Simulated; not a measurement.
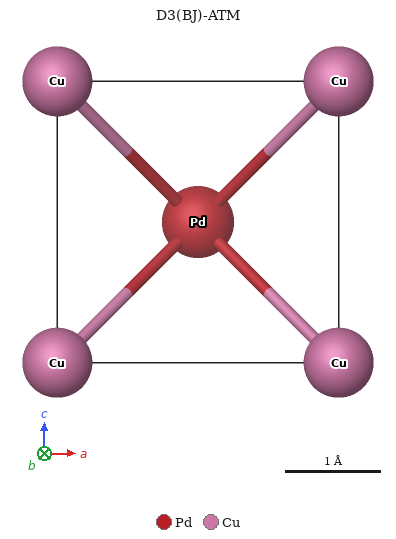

Solid CuPd (set up in Pm-3m), relaxed (cell and atoms) with several dispersion corrections. The picture shows the result with D3(BJ)-ATM. A ball-and-stick model of the cell of the calculation, seen along the b axis.

Computed with an electronic-structure code: PBE, built-in PAW. Set-up: plane-wave cutoff 420 eV; k-point mesh 9 × 9 × 9; occupations fermi-dirac; smearing width 0.05 eV; no spin polarisation; cell and atoms relaxed; force threshold 0.01 eV/Å.

```json
{"dispersion correction": "D3(BJ)-ATM", "volume (Å³/atom)": "13.245", "a (Å)": "2.981"}
{"dispersion correction": "D3(BJ)", "volume (Å³/atom)": "13.076", "a (Å)": "2.968"}
{"dispersion correction": "D4", "volume (Å³/atom)": "?", "a (Å)": "?"}
{"dispersion correction": "none", "volume (Å³/atom)": "13.704", "a (Å)": "3.015"}
```

Fill in the missing row.

With D4 the volume falls between D3(BJ) (13.076) and D3(BJ)-ATM (13.245). The calculation gives 13.242 Å³/atom (a = 2.981 Å). In order of volume: D3(BJ) < D4 ≈ D3(BJ)-ATM < none; the spread is 4.8 %.

Each member starts from this one structure; whether another phase lies lower wasn't checked.

Run times: 4 timed runs behind this (inputs of 2 atoms) needed 3 to 4.2 s of wall time each, on 2 threads of Intel Xeon Platinum 8375C (Ice Lake). Of these: PBE+D4 cell relaxation, 3.2 s; PBE cell relaxation, 3.6 s; PBE+D3(BJ) cell relaxation, 4.2 s. Each time covers all that its run computed. The hosts were shared, and the program was a development build.
